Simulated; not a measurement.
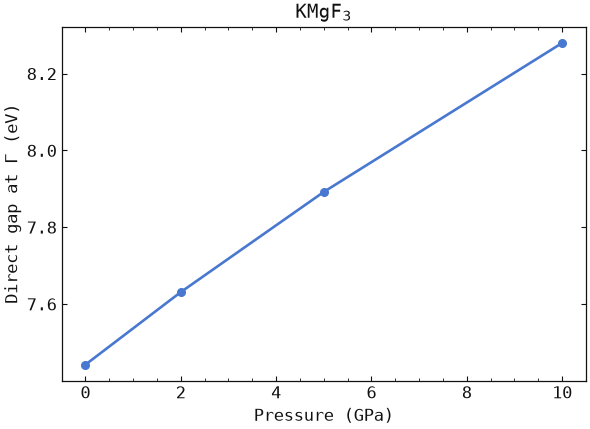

Direct gap at Γ.

System: cubic perovskite-type KMgF₃, space group Pm-3m (No. 221), 5 atoms in the cell. Cell and atoms are relaxed at each pressure; at 0 GPa, cubic a = 3.991 Å. Method: PBEsol, built-in PAW, no spin polarisation, no spin-orbit coupling, 7×7×7 k mesh, 420 eV cutoff, Fermi-Dirac smearing of 0.05 eV.

**How does this gap move from 0 GPa to 10 GPa?**

Γ rises by 0.84 eV.

**What is the pressure coefficient?**

A straight line through the points has a slope of +83 at Γ (meV per GPa).

The values:
```
pressure  Γ (eV)  volume (Å³/atom)
   0 GPa    7.44             12.71
   2 GPa    7.63             12.39
   5 GPa    7.89             11.97
  10 GPa    8.28             11.41
```

The smallest gap over all k points computed is 7.15, 7.34, 7.61 and 8.00 eV in turn; it lies up to 0.29 eV under the lowest value plotted. The PAW data sets were made with another functional. LDA, GGA and most meta-GGA functionals understate gaps. A mesh with an odd division misses points of the zone boundary, where a smaller gap can lie.

Time and hardware: 4 timed runs behind this (PBEsol cell relaxation; inputs of 5 atoms) took 11 to 16 s of wall time each, on one thread of Intel Xeon at 2.3 GHz. The hosts were shared with other jobs. The program was a development build.
